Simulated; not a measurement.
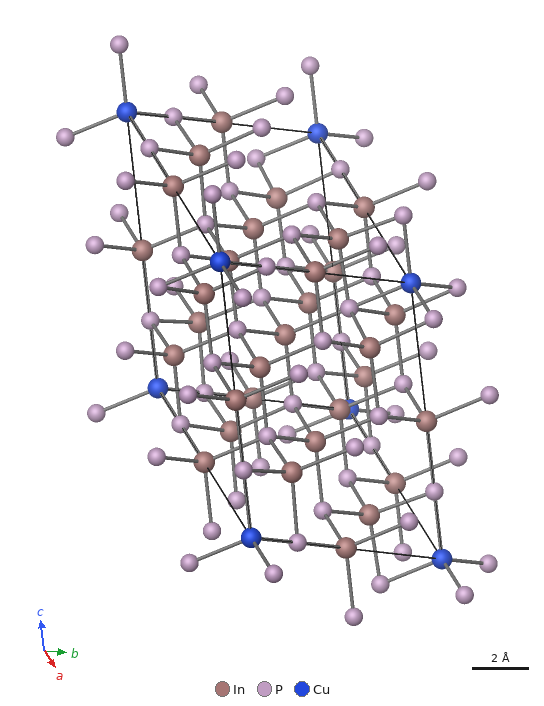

A ball-and-stick rendering, viewed from a general direction. Atoms at the boundary of the simulation cell (the box) are drawn once for each face, edge or corner they touch. A few atoms beyond the faces are included. Cell: a = 10.323 Å, b = 10.323 Å, c = 10.323 Å, α = 109.47°, β = 109.47°, γ = 109.47°.

What structure is drawn here?

- Composition: In₁₆CuP₁₆.
- Atoms per cell: 33 (16 In, 1 Cu, 16 P).
- Each In atom has four P in a tetrahedral arrangement at about 2.6 Å around it. Each Cu atom is coordinated by four P in a tetrahedral arrangement at about 2.5 Å.
- The bonds build a three-dimensional framework.

Origin of the cell: a structure listed in the Materials Project, repeated into a supercell with a point defect put in. The atoms were relaxed in a fixed cell with the program, DFT PBE, scalar-relativistic, plane waves, PAW.

The PBE relaxation behind this (33 atoms in its input) took 2.4 min of wall time on 4 threads of Intel Xeon Platinum 8259CL (Skylake/Cascade Lake), with a peak memory of 3.5 GiB. The host was shared with other jobs. The program was a development build.
